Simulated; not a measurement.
**ZnS2: density, localisation and related maps**

```yaml
crystal:
  lattice:
    - [5.88804, 0.00000, 0.00000]
    - [0.00000, 5.88804, 0.00000]
    - [0.00000, 0.00000, 5.88804]
  atoms:
    - { symbol: Zn, position: [0.50000, 0.50000, 0.00000] }
    - { symbol: Zn, position: [0.50000, 0.00000, 0.50000] }
    - { symbol: Zn, position: [0.00000, 0.50000, 0.50000] }
    - { symbol: Zn, position: [0.00000, 0.00000, 0.00000] }
    - { symbol: S, position: [0.10175, 0.89825, 0.39825] }
    - { symbol: S, position: [0.89825, 0.39825, 0.10175] }
    - { symbol: S, position: [0.39825, 0.10175, 0.89825] }
    - { symbol: S, position: [0.60175, 0.60175, 0.60175] }
    - { symbol: S, position: [0.89825, 0.10175, 0.60175] }
    - { symbol: S, position: [0.10175, 0.60175, 0.89825] }
    - { symbol: S, position: [0.60175, 0.89825, 0.10175] }
    - { symbol: S, position: [0.39825, 0.39825, 0.39825] }
```

Space group Pa-3; a cell that goes back to a database of computed crystals (as listed there, or changed since), not necessarily the ambient phase.

All numbers below come from an electronic-structure code, DFT PBEsol, scalar-relativistic, plane waves, PAW.

In a PAW calculation such maps are meaningful between the atoms, not at the nuclei.

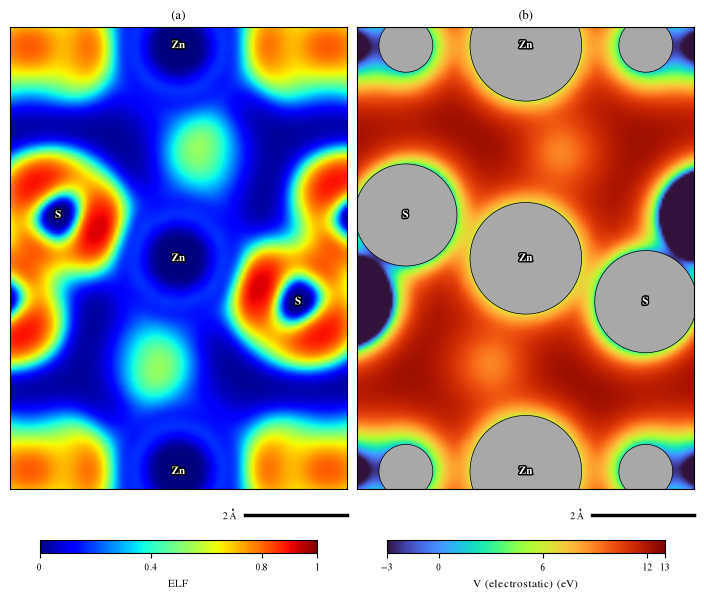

Figure 1. (a) electron localisation function; (b) electrostatic potential energy of an electron on the (011) plane of the conventional cell. Grey discs cover the atomic cores in the potential map.

Q: What does the map show?

A:
- The section cuts through Zn and S sites.
- Atoms just off the plane (S, 0.8 Å away) can leave unmarked features too.
- Zn–S (2.49 Å): the ELF peaks at about 0.90 in the valence shell of S, 0.8 Å from its nucleus, and is about 0.50 at the midpoint.
- Outside the cores the potential energy rises away from the atoms and is highest about 2.0 Å from the nearest atoms; its zero is arbitrary.

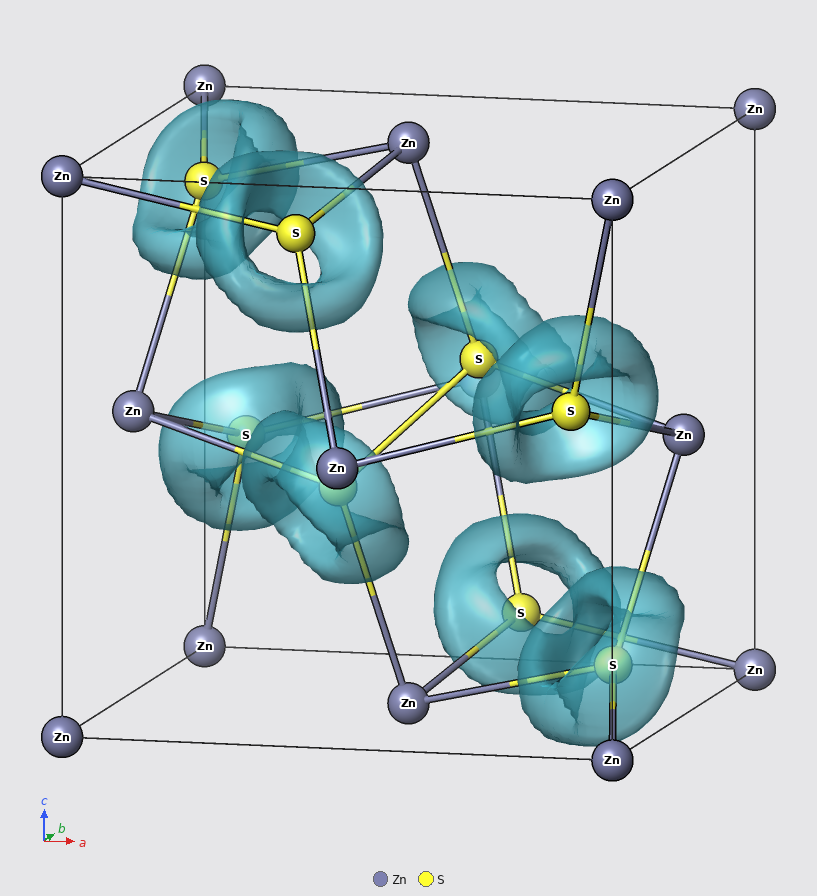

Figure 2. Isosurface of the ELF at 0.85 (cyan), seen slightly off an axis. Only the valence region is drawn (cores and ρ < 0.01 e/Å³ removed). Sticks mark near contacts.

Q: Describe the localisation domains.

A: The ELF exceeds this value in eight regions wrapped around S (the valence shell of each), counted in one cell of 12 atoms. Regions shared between cells count once.


S–S (2.08 Å): the ELF peaks at about 0.80 between the atoms; a shared electron pair.

Q: Does the calculation give a band gap?

A: It is gapped, with a Kohn–Sham gap of 1.4 eV on the k-point mesh, an upper bound to the gap of this method.

Run time: the PBEsol single point behind this (12 atoms in its input) took 9.4 s of wall time on 4 threads of Arm Neoverse V1, with a peak memory of 0.88 GiB. Launch command: `dft run input.yaml --threads 4 --pin off --max-ram 8192MiB --backend cpu --events-out ev --progress --plain --runs-dir out`. The host was shared, and the program was a development build.
